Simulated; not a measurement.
# GaHO2: what the fields show

```
Ga O H
1.0
     2.96465    0.00000    0.00000
     0.00000    4.33356    0.00000
     0.00000    0.00000    4.90007
Ga O H
2 4 2
Direct
  0.00000 0.77525 0.00125
  0.50000 0.22475 0.50125
  0.50000 0.00880 0.85026
  0.00000 0.99120 0.35026
  0.50000 0.49504 0.14305
  0.00000 0.50496 0.64305
  0.00000 0.69493 0.51875
  0.50000 0.30507 0.01875
```

Space group Pmn2₁ (the run itself found Pm); a cell that goes back to a database of computed crystals (as listed there, or changed since), not necessarily the ambient phase; not relaxed (largest force 0.5 eV/Å); computed pressure about −6 GPa in this cell; the program warned that a starting moment wasn't kept; spin-polarised, but the moments vanished.

Computed with Kohn-Sham DFT of a periodic cell, SVWN5, PseudoDojo LDA.

The density is the valence pseudo-density of a pseudopotential calculation; it isn't the true density close to the nuclei.

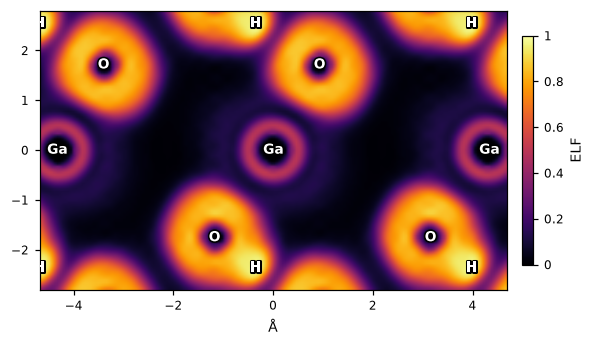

Figure 1. Electron localisation function on the (100) plane of the conventional cell.

Describe what can be read from this map.

The section cuts through Ga, O and H sites.
O–H (1.02 Å): the ELF climbs to about 0.95 towards the hydrogen, as it does in any bond to H; an ordinary covalent bond to hydrogen.
Ga–O (1.95 Å): the ELF peaks at about 0.85 in the valence shell of O, 0.6 Å from its nucleus, and is about 0.30 at the midpoint: no localised pair shows between them.
Ga–O (2.11 Å): the ELF peaks at about 0.85 in the valence shell of O, 0.6 Å from its nucleus, and is about 0.25 at the midpoint (no localised pair shows between them).

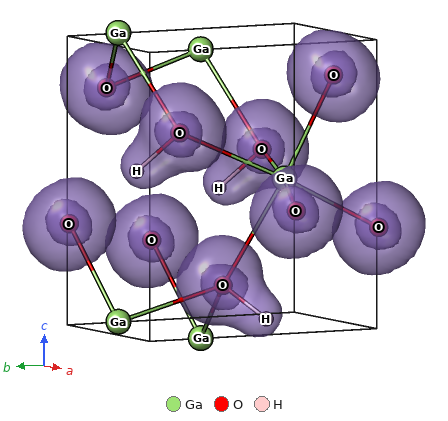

Figure 2. Isosurface of the electron localisation function at 0.75 (purple), seen at an oblique angle. Core shells and regions of very low density are left out. Sticks mark near contacts.

Identify the bonds, lone pairs and shells in this picture.

The ELF exceeds this value in two regions wrapped around O (the valence shell of each) and two joined regions spread over several atoms (H, O), in which their bonds and any lone pairs are merged, counted in one cell of 8 atoms. Any copies at cell faces, edges or corners count once. Along the contacts the grid gives the following. Ga–O (1.94 Å): the ELF peaks at about 0.85 in the valence shell of O, 0.6 Å from its nucleus, and is about 0.30 at the midpoint: no localised pair shows between them.

Does the calculation give a band gap?

It is gapped, with a Kohn–Sham gap of 3.4 eV at the computed k-points (the band edges may lie off the mesh, which would make the gap smaller).

Timing: the SVWN5 single point behind this (8 atoms in its input) took 74 s (wall time) on 4 threads of Arm Neoverse V1, with a peak memory of 1.2 GiB. Command: `dft run input.yaml --threads 4 --pin off --max-ram 10240MiB --backend cpu --events-out ev --progress --plain --runs-dir out`. The host was shared, so the time is rough. The program was a development build.
